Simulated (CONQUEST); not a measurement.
## A series of single points on KMgF3

System: KMgF3 (Pm-3m, 5 atoms in the cell).
Method: Kohn-Sham DFT of a periodic cell, PBEsol, PseudoDojo NC PBEsol, no spin polarisation (CONQUEST 1.3).

The 7 runs differ only in the geometry, by an even scaling of the cell at fixed fractional positions. The structure derives from an entry of the Crystallography Open Database.

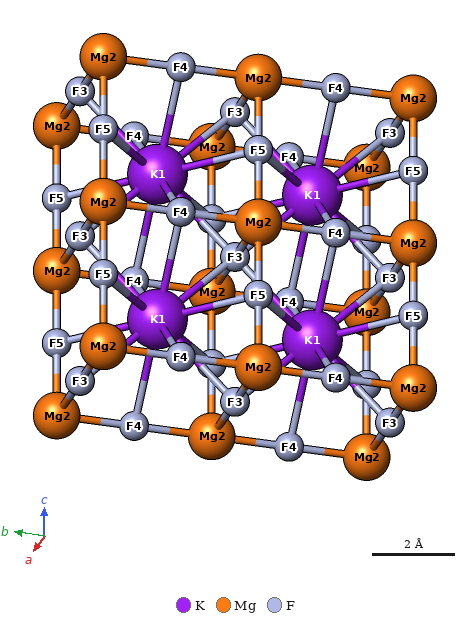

Figure 1. The structure of run 4 (ball-and-stick view of the cell of the calculation, repeated 1 × 2 × 2, seen at an oblique angle; atoms are numbered from 1 in the order of the input).

### Input of run 4
```
IO.Title KMgF3
IO.Coordinates coords.dat
IO.FractionalAtomicCoords T
IO.Iprint 2
IO.Iprint_init 1
General.NumberOfSpecies 3
General.PseudopotentialType hamann
AtomMove.TypeOfRun static
AtomMove.FullStress T
Grid.PointsAlongX 48
Grid.PointsAlongY 48
Grid.PointsAlongZ 48
DM.SolutionMethod diagon
Diag.MPMesh T
Diag.GammaCentred T
Diag.MPMeshX 7
Diag.MPMeshY 7
Diag.MPMeshZ 7
Diag.kT 0.00183747
minE.SCTolerance 1e-6
SC.MaxIters 100
IO.AtomChargeOutput T
%block ChemicalSpeciesLabel
1 39.100 K
2 24.310 Mg
3 19.000 F
%endblock
```

Command:
```bash
OMP_NUM_THREADS=1 Conquest
```

Lattice vectors (Å) and fractional positions of run 4:
```
   3.985900    0.000000    0.000000
   0.000000    3.985900    0.000000
   0.000000    0.000000    3.985900
K   0.500000  0.500000  0.500000
Mg  0.000000  0.000000  0.000000
F   0.500000  0.000000  0.000000
F   0.000000  0.500000  0.000000
F   0.000000  0.000000  0.500000
```

Run 2 has the same physical settings and fractional positions; its lattice vectors (Å) are:
```
   3.932030    0.000000    0.000000
   0.000000    3.932030    0.000000
   0.000000    0.000000    3.932030
```

### Results, with one run withheld

| run | volume per atom (Å³) | free energy per atom, from the lowest run given (meV) | pressure (GPa) | gap on the mesh (eV) |
| --- | --- | --- | --- | --- |
| 1 | 11.905 | 18.81 | 6.97 | 7.55 |
| 2 | 12.159 | ? | ? | ? |
| 3 | 12.412 | 3.56 | 2.80 | 7.22 |
| 4 | 12.665 | 0.67 | 0.98 | 7.06 |
| 5 | 12.918 | 0.00 | −0.20 | 6.91 |
| 6 | 13.172 | 1.72 | −1.75 | 6.77 |
| 7 | 13.425 | 5.55 | −3.20 | 6.63 |

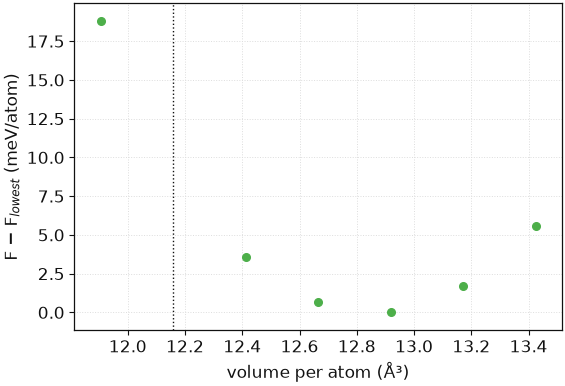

Figure 2. Free energy per atom of the runs given; the dotted line marks run 2.

Estimate the energy of run 2 from the others.

A cubic polynomial in V^(−2/3) (the Birch–Murnaghan form), fitted to the 6 runs given, misses them by at most 0.12 meV per atom. With x = V^(−2/3) − 0.18339 Å⁻², it reads F = 0.1734 + 444.71 x + 2.0593e+05 x² + 5.4712e+05 x³ (meV per atom). At run 2 it gives 9.58 meV per atom, and the run itself gives 9.49. The slope of the fit gives a pressure −dF/dV of 4.75 GPa there, and the run prints 4.82 GPa. The two needn't agree exactly: the fit is approximate, and the printed stress is taken on a finite basis. The fit has its minimum at 12.847 Å³ per atom, where V d²F/dV² gives 75.2 GPa: the bulk modulus at this level, since symmetry fixes the shape and the positions. The gap on the mesh goes, without turning, from 7.55 eV in run 1 to 6.63 eV in run 7; run 2 has 7.38 eV. These are gaps of this functional on this mesh, which can miss the band edges; they aren't the measured gap.

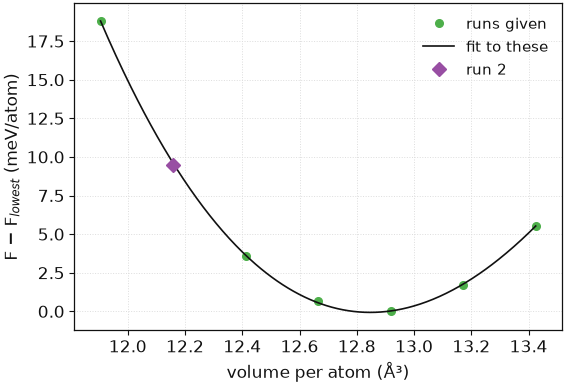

Figure 3. The fit and the withheld run.

### Some lines of the output (run 2)
```
[...]
      Using Fermi-Dirac smearing
          DFT Total Energy                 :      -163.215934868503354 Ha
          DFT Total Energy                 :      -163.280194070622997 Ha
          DFT Total Energy                 :      -163.284725262779205 Ha
          DFT Total Energy                 :      -163.284816631945375 Ha
          DFT Total Energy                 :      -163.284820752751671 Ha
          DFT Total Energy                 :      -163.284821399882247 Ha
          DFT Total Energy                 :      -163.284821441461133 Ha
      |* DFT total energy        =      -163.284821441461133 Ha
    force: Average pressure:      4.81800238 GPa
```

Notes: With a small basis of atomic orbitals these values can differ much from converged plane-wave results.

Time and hardware: 7 timed runs behind this (PBEsol equation of state) took 5.6 to 6.6 min of wall time each (median 5.9 min), on one thread of Intel Xeon Platinum 8259CL (Skylake/Cascade Lake). The hosts were shared with other jobs, which can slow a run.
